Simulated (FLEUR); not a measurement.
# A series of single points on Li

System: Li (Im-3m, 1 atom in the cell).
Method: Kohn-Sham DFT of a periodic cell, RPBE, all-electron, no spin polarisation (FLEUR MaX-R8.1 (later development tree)).

The 5 runs differ only in the geometry, by an even scaling of the cell at fixed fractional positions. The structure derives from an entry of the Crystallography Open Database.

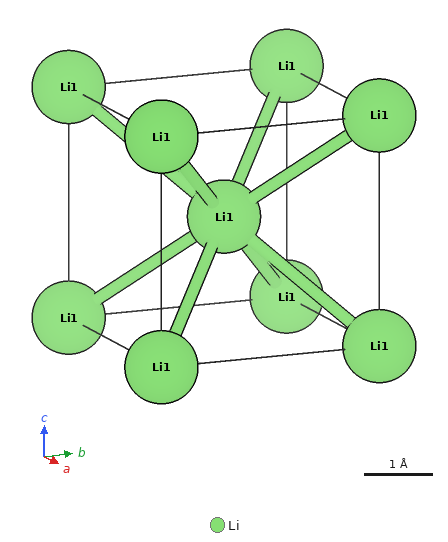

Figure 1. The structure of run 3 (ball-and-stick view of the cell 2 times as large as that of the calculation, set on its symmetry axes, seen slightly off an axis; atoms are numbered from 1 in the order of the input).

## Input of run 3
```
<?xml version="1.0" encoding="UTF-8" standalone="no"?>
<fleurInput fleurInputVersion="0.39">
   <comment>
      Li                                                                                                  
   </comment>
   <calculationSetup>
      <cutoffs Kmax="4.1" Gmax="12.7" GmaxXC="12.7" numbands="0"/>
      <scfLoop itmax="60" minDistance="0.00001" maxIterBroyd="15" imix="Anderson" alpha="0.05" precondParam="0.0" spinf="2.0" sdNocoIR="T"/>
      <coreElectrons ctail="T" frcor="F" kcrel="0" coretail_lmax="0"/>
      <xcFunctional name="Rpbe" relativisticCorrections="F"/>
      <magnetism jspins="1"/>
      <soc l_soc="F" theta="0.0" phi="0.0" spav="F"/>
      <expertModes spex="0" secvar="F"/>
      <geometryOptimization l_f="F" forcealpha="1.0" forcemix="BFGS" epsdisp="0.00001" epsforce="0.00001"/>
      <ldaU l_linMix="F" mixParam="0.05" spinf="1.0"/>
   </calculationSetup>
   <cell>
      <bzIntegration valenceElectrons="3.0" mode="hist" fermiSmearingEnergy="0.00183747">
         <kPointListSelection listName="default-1"/>
         <!-- k-points included here -->
         <xi:include xmlns:xi="http://www.w3.org/2001/XInclude" href="kpts.xml"> </xi:include>
      </bzIntegration>
      <!-- symmetry operations included here -->
      <xi:include xmlns:xi="http://www.w3.org/2001/XInclude" href="sym.xml"> </xi:include>
      <bulkLattice scale="1.0000000000">
         <bravaisMatrix>
            <row-1>   -3.3158079445293898     3.3158079445293898     3.3158079445293898</row-1>
            <row-2>    3.3158079445293898    -3.3158079445293898     3.3158079445293898</row-2>
            <row-3>    3.3158079445293898     3.3158079445293898    -3.3158079445293898</row-3>
         </bravaisMatrix>
      </bulkLattice>
   </cell>
   <atomSpecies>
      <species name="Lithium (Li)" element="Li" atomicNumber="3">
         <mtSphere radius="2.61" gridPoints="879" logIncrement="0.012"/>
         <atomicCutoffs lmax="11" lnonsphr="8"/>
         <electronConfig flipSpins="F">
            <coreConfig></coreConfig>
            <valenceConfig>(1s1/2) (2s1/2)</valenceConfig>
            <stateOccupation state="(2s1/2)" spinUp="0.500000" spinDown="0.500000"/>
         </electronConfig>
         <energyParameters s="2" p="2" d="3" f="4"/>
         <lo type="SCLO" l="0" n="1" eDeriv="0"/>
         <lo type="SCLO" l="1" n="2" eDeriv="2"/>
         <lo type="SCLO" l="2" n="3" eDeriv="2"/>
      </species>
   </atomSpecies>
   <atomGroups>
      <atomGroup species="Lithium (Li)">
         <relPos label="                   1">.0000000000 .0000000000 .0000000000</relPos>
         <force calculate="T" relaxXYZ="TTT"/>
      </atomGroup>
   </atomGroups>
   <output dos="F" band="F" slice="F">
      <checks vchk="F" cdinf="F"/>
      <bandDOS minEnergy="-.5*Htr" maxEnergy="0.5*Htr" sigma="0.015" storeEVData="T"/>
      <vacuumDOS vacdos="F" integ="F" star="F" nstars="0" locx1="0.0" locy1="0.0" locx2="0.0" locy2="0.0" nstm="0" tworkf="0.0"/>
      <unfoldingBand unfoldBand="F" supercellX="1" supercellY="1" supercellZ="1"/>
      <plotting iplot="0" polar="F">
         <plot TwoD="T" vec1="  1.0  0.0  0.0" vec2="  0.0  1.0  0.0" vec3="  0.0  0.0  1.0" zero="  0.0  0.0  0.0" file="plot"/>
      </plotting>
      <chargeDensitySlicing numkpt="0" minEigenval="0.0" maxEigenval="0.0" nnne="0" pallst="F"/>
      <specialOutput eonly="F"/>
      <moessbauerParams electricFieldGradient="T" isomerShift="T" coreHyperfine="T" valenceHyperfine="T"/>
      <magneticCircularDichroism mcd="F" energyLo="-10.0" energyUp="0.0"/>
   </output>
  <!-- We include the file relax.xml here to enable relaxations (see documentation) -->
  <xi:include xmlns:xi="http://www.w3.org/2001/XInclude" href="relax.xml"> <xi:fallback/> </xi:include>
</fleurInput>
```

Command:
```bash
inpgen -f crystal.txt -profile fastHighL; fleur_MPI
```

Lattice vectors (Å) and fractional positions of run 3:
```
  -1.754650    1.754650    1.754650
   1.754650   -1.754650    1.754650
   1.754650    1.754650   -1.754650
Li  0.000000  0.000000  0.000000
```

Run 2 has the same physical settings and fractional positions; its lattice vectors (Å) are:
```
  -1.730936    1.730936    1.730936
   1.730936   -1.730936    1.730936
   1.730936    1.730936   -1.730936
```

## Results, with one run withheld

```csv
run,volume per atom (Å³),"free energy per atom, from the lowest run given (meV)"
1,20.312,0.61
2,20.744,?
3,21.609,0.00
4,22.473,2.99
5,22.905,5.35
```

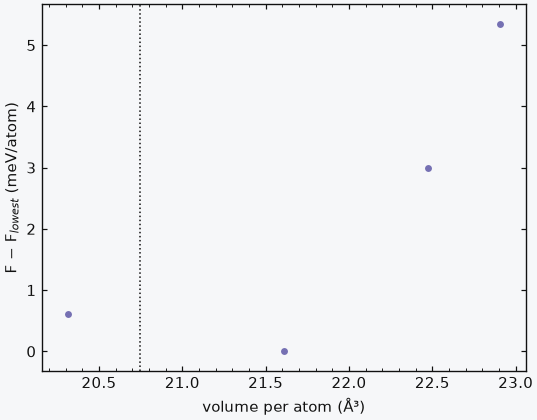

Figure 2. Free energy per atom of the runs given; the dotted line marks run 2.

Fit the runs given and predict run 2.

A quadratic polynomial in V^(−2/3) (the Birch–Murnaghan form), fitted to the 4 runs given, misses them by at most 0.01 meV per atom. With x = V^(−2/3) − 0.12820 Å⁻², it reads F = 0.41095 − 680.54 x + 1.164e+05 x² (meV per atom). At run 2 it gives −0.38 meV per atom, and the run itself gives −0.36. The fit has its minimum at 21.061 Å³ per atom, where V d²F/dV² gives 13.5 GPa: the bulk modulus at this level, since symmetry fixes the shape and the positions.

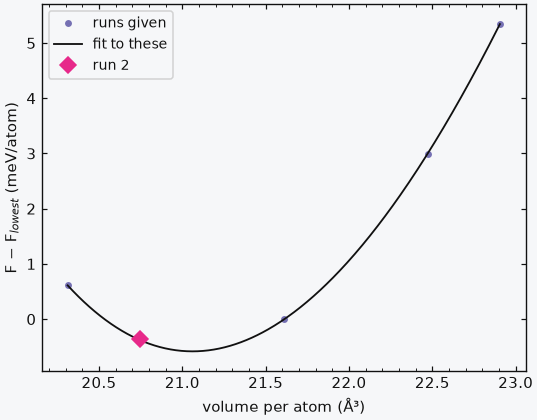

Figure 3. The fit and the withheld run.

## Output (run 2)
```
Welcome to FLEUR        (www.flapw.de)
      MaX-Release 8.1          (www.max-centre.eu)

 ========== k-point set info ==========
 Selected k-point list: default-1
 k-point list type: mesh
 11 x 11 x 11
 Number of k points: 56

 ------------Calculation Setup---------------------------
 Number of MPI-tasks      :            1
 Number of PE/node        :            1
 Number of OMP-threads    :            1
 Most efficient MPI parallelization for:
           1           2           4           7           8          14          28          56
 Additional eigenvalue parallelization possible
 Number of basis functions:          192
 Approximate size of matrices (H+S) per k-point:         0.001 GB
 --------------------------------------------------------
Nuclear radius smaller than smallest radial mesh point for atom type 1 -- skipping its core isomer shift
Nuclear radius smaller than smallest radial mesh point for atom type 1 -- skipping its isomer shift

 Iteration:     1   Distance:       0.78770859 me/bohr^3
Nuclear radius smaller than smallest radial mesh point for atom type 1 -- skipping its core isomer shift
Nuclear radius smaller than smallest radial mesh point for atom type 1 -- skipping its isomer shift

 Iteration:     2   Distance:       0.73740923 me/bohr^3
Nuclear radius smaller than smallest radial mesh point for atom type 1 -- skipping its core isomer shift
Nuclear radius smaller than smallest radial mesh point for atom type 1 -- skipping its isomer shift

 Iteration:     3   Distance:       0.09228470 me/bohr^3
Nuclear radius smaller than smallest radial mesh point for atom type 1 -- skipping its core isomer shift
Nuclear radius smaller than smallest radial mesh point for atom type 1 -- skipping its isomer shift

 Iteration:     4   Distance:       0.01587816 me/bohr^3
Nuclear radius smaller than smallest radial mesh point for atom type 1 -- skipping its core isomer shift
Nuclear radius smaller than smallest radial mesh point for atom type 1 -- skipping its isomer shift

 Iteration:     5   Distance:       0.00496484 me/bohr^3
Nuclear radius smaller than smallest radial mesh point for atom type 1 -- skipping its core isomer shift
Nuclear radius smaller than smallest radial mesh point for atom type 1 -- skipping its isomer shift

 Iteration:     6   Distance:       0.00026732 me/bohr^3
Nuclear radius smaller than smallest radial mesh point for atom type 1 -- skipping its core isomer shift
Nuclear radius smaller than smallest radial mesh point for atom type 1 -- skipping its isomer shift

 Iteration:     7   Distance:       0.00012447 me/bohr^3
Nuclear radius smaller than smallest radial mesh point for atom type 1 -- skipping its core isomer shift
Nuclear radius smaller than smallest radial mesh point for atom type 1 -- skipping its isomer shift

 Iteration:     8   Distance:       0.00000736 me/bohr^3

 ********************************************************************
 Run finished successfully
 Stop message:
   all done
 ********************************************************************
```

Timing: 5 timed runs behind this (RPBE equation of state) took 5.4 to 7.3 s of wall time each (median 5.7 s), on one thread of Arm Neoverse V2. The hosts were shared with other jobs.
